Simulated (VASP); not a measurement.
**Energy of TaRu along an even scaling of the cell**

System: TaRu (P4/mmm, 2 atoms in the cell).
Method: Kohn-Sham DFT of a periodic cell, PBEsol, VASP PAW PBE potentials, recommended, no spin polarisation (VASP 6.6.1).

The 7 runs differ only in the geometry, by an even scaling of the cell at fixed fractional positions. The structure derives from an entry of the Crystallography Open Database.

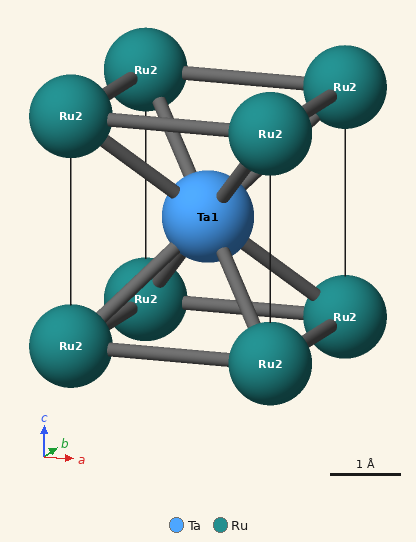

Figure 1. The structure of run 4 (ball-and-stick view of the cell of the calculation, seen slightly off an axis; atoms are numbered from 1 in the order of the input).

## INCAR of run 4
```
ALGO = Normal
EDIFF = 1E-7
ENCUT = 520
GGA = PS
ISIF = 2
ISMEAR = -1
LASPH = T
LCHARG = T
LELF = T
LREAL = F
LVHAR = T
LWAVE = F
NBANDS = 20
NELM = 100
PREC = Accurate
SIGMA = 0.05
```

## KPOINTS of run 4
```
k-points
0
Gamma
  9 9 8
```

## POSCAR of run 4
```
TaRu
1.0
    3.0530000000      0.0000000000      0.0000000000
    0.0000000000      3.0530000000      0.0000000000
    0.0000000000      0.0000000000      3.3890000000
Ta Ru
1 1
Direct
    0.5000000000      0.5000000000      0.5000000000
    0.0000000000      0.0000000000      0.0000000000
```

Command:
```bash
cat potpaw_PBE.64/Ta_pv/POTCAR potpaw_PBE.64/Ru_pv/POTCAR > POTCAR
mpirun -np 1 vasp_std > vasp.out
```

Run 5 has the same physical settings and fractional positions; its lattice vectors (Å) are:
```
   3.073219    0.000000    0.000000
   0.000000    3.073219    0.000000
   0.000000    0.000000    3.411444
```

## Results, with one run withheld

| run | volume per atom (Å³) | free energy per atom, from the lowest run given (meV) | pressure (GPa) |
| --- | --- | --- | --- |
| 1 | 14.846 | 26.00 | 13.04 |
| 2 | 15.162 | 6.79 | 6.38 |
| 3 | 15.478 | 0.00 | 0.42 |
| 4 | 15.794 | 4.38 | −4.94 |
| 5 | 16.110 | ? | ? |
| 6 | 16.426 | 42.11 | −14.06 |
| 7 | 16.742 | 73.53 | −17.93 |

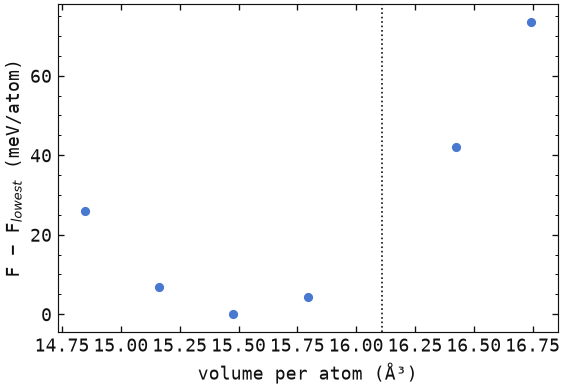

Figure 2. Free energy per atom of the runs given; the dotted line marks run 5.

What should run 5 give?

A cubic polynomial in V^(−2/3) (the Birch–Murnaghan form), fitted to the 6 runs given, misses them by at most 0.01 meV per atom. With x = V^(−2/3) − 0.15937 Å⁻², it reads F = 2.3645 − 3328.7 x + 1.1505e+06 x² + 1.1715e+06 x³ (meV per atom). At run 5 it gives 18.75 meV per atom, and the run itself gives 18.75. The slope of the fit gives a pressure −dF/dV of −9.65 GPa there, and the run prints −9.74 GPa. The two needn't agree exactly: the fit is approximate, and the printed stress carries an error of its own. The fit has its minimum at 15.507 Å³ per atom, where V d²F/dV² gives 274 GPa. Cell shape and fractional positions are held, so this is the stiffness under even scaling; the relaxed bulk modulus wasn't computed.

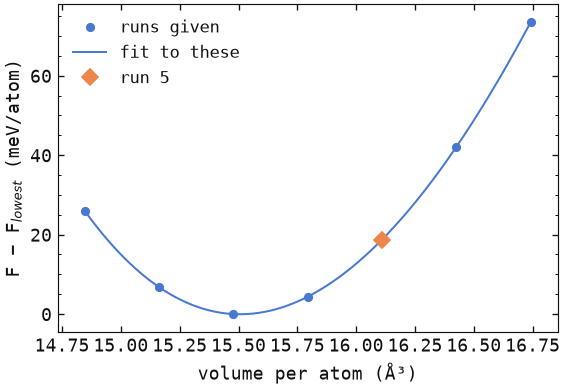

Figure 3. The fit and the withheld run.

## OSZICAR and lines of OUTCAR (run 5)
```
N       E                     dE             d eps       ncg     rms          rms(c)
DAV:   1     0.226643756710E+03    0.22664E+03   -0.14177E+04  3000   0.128E+03
DAV:   2    -0.191122251349E+02   -0.24576E+03   -0.24050E+03  3292   0.396E+02
DAV:   3    -0.245758668964E+02   -0.54636E+01   -0.54168E+01  3472   0.607E+01
DAV:   4    -0.246156519229E+02   -0.39785E-01   -0.39699E-01  3536   0.526E+00
DAV:   5    -0.246163636514E+02   -0.71173E-03   -0.71153E-03  3684   0.608E-01    0.179E+01
DAV:   6    -0.235448069596E+02    0.10716E+01   -0.21115E+00  3456   0.124E+01    0.704E+00
DAV:   7    -0.234778869197E+02    0.66920E-01   -0.22654E+00  3320   0.770E+00    0.439E+00
DAV:   8    -0.232679457387E+02    0.20994E+00   -0.11750E+00  3388   0.607E+00    0.713E-01
DAV:   9    -0.232638277548E+02    0.41180E-02   -0.16735E-02  3508   0.978E-01    0.194E-01
DAV:  10    -0.232636591810E+02    0.16857E-03   -0.36839E-04  3816   0.160E-01    0.537E-02
DAV:  11    -0.232636574392E+02    0.17419E-05   -0.29091E-05  3440   0.349E-02    0.195E-02
DAV:  12    -0.232636561957E+02    0.12435E-05   -0.69616E-06  3488   0.157E-02    0.360E-03
DAV:  13    -0.232636559600E+02    0.23569E-06   -0.42629E-07  3508   0.483E-03    0.764E-04
DAV:  14    -0.232636559681E+02   -0.81550E-08   -0.32828E-08  2112   0.110E-03
   1 F= -.23263656E+02 E0= -.23253049E+02  d E =-.212132E-01
[... from OUTCAR:]
  free energy    TOTEN  =       -23.26365597 eV
  energy without entropy =      -23.24244275  energy(sigma->0) =      -23.25304936
 E-fermi :   8.9739     XC(G=0): -13.2925     alpha+bet :-15.8705
  free  energy   TOTEN  =       -23.2636559681 eV
  energy  without entropy=      -23.2424427461  energy(sigma->0) =      -23.25304936
```

Notes: Spin–orbit coupling is left out, which matters for Ta.

Wall-clock times with 2 atoms in the input: PBEsol single point, 28 s; PBEsol equation of state (6 runs), 26 to 34 s each. They ran on one MPI rank of Intel Xeon Platinum 8259CL (Skylake/Cascade Lake). The times give a sense of scale, and aren't a controlled comparison. The hosts were shared with other jobs.
